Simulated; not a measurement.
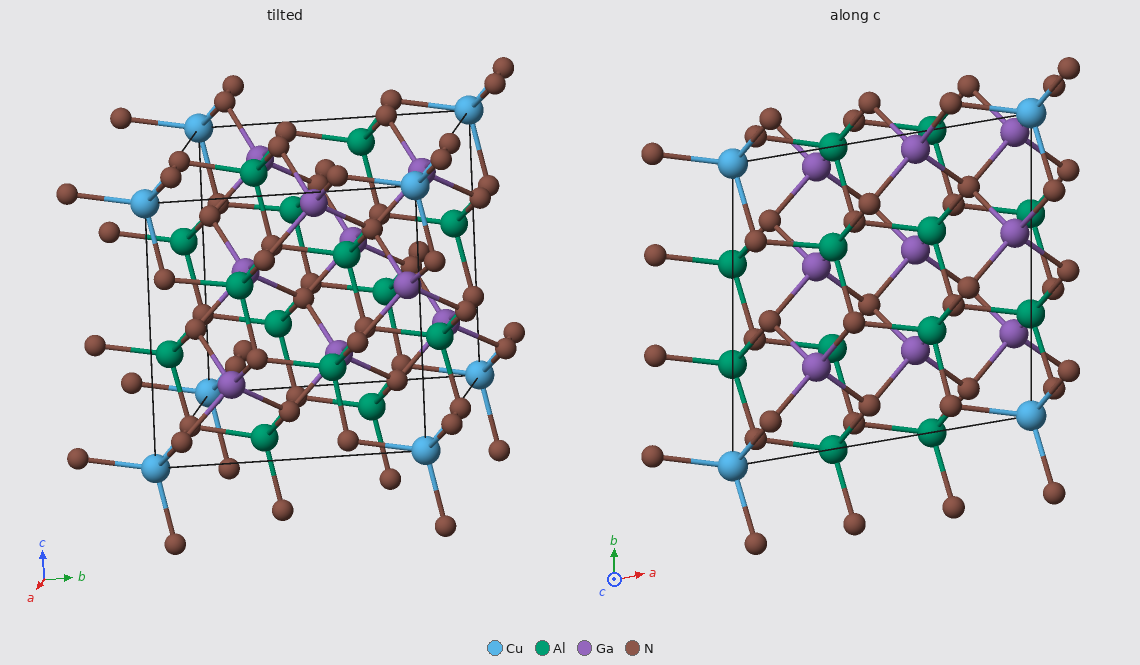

We look at a ball-and-stick model of the crystal slightly off an axis and along the c axis. The simulation cell is outlined; an atom on or near a face, edge or corner is repeated at each equivalent position. A few atoms beyond the faces are included.

Formula: Al₈Ga₉CuN₁₈. Space group R3m (No. 160), lattice rhombohedral (trigonal R). In the cell are 8 Al, 9 Ga, 1 Cu, 18 N, which makes 1 formula unit. Cu bonds to four N in a tetrahedral arrangement. The neighbours of Al are four N in a tetrahedral arrangement. Ga is linked to four N in a tetrahedral arrangement. Within bonding distance, the neighbour counts come to N 4. The bonds build a three-dimensional framework.

Its origin is a structure listed in the Materials Project, repeated into a supercell with a point defect put in. The atoms were relaxed in a fixed cell with DFT PBE, scalar-relativistic, plane waves, PAW.

Time and hardware: a run of the PBE relaxation behind this (36 atoms in its input) needed 1.9 min of wall time on 4 threads of Arm Neoverse V1, with a peak memory of 1.5 GiB. The host was shared with other jobs. The program was a development build.
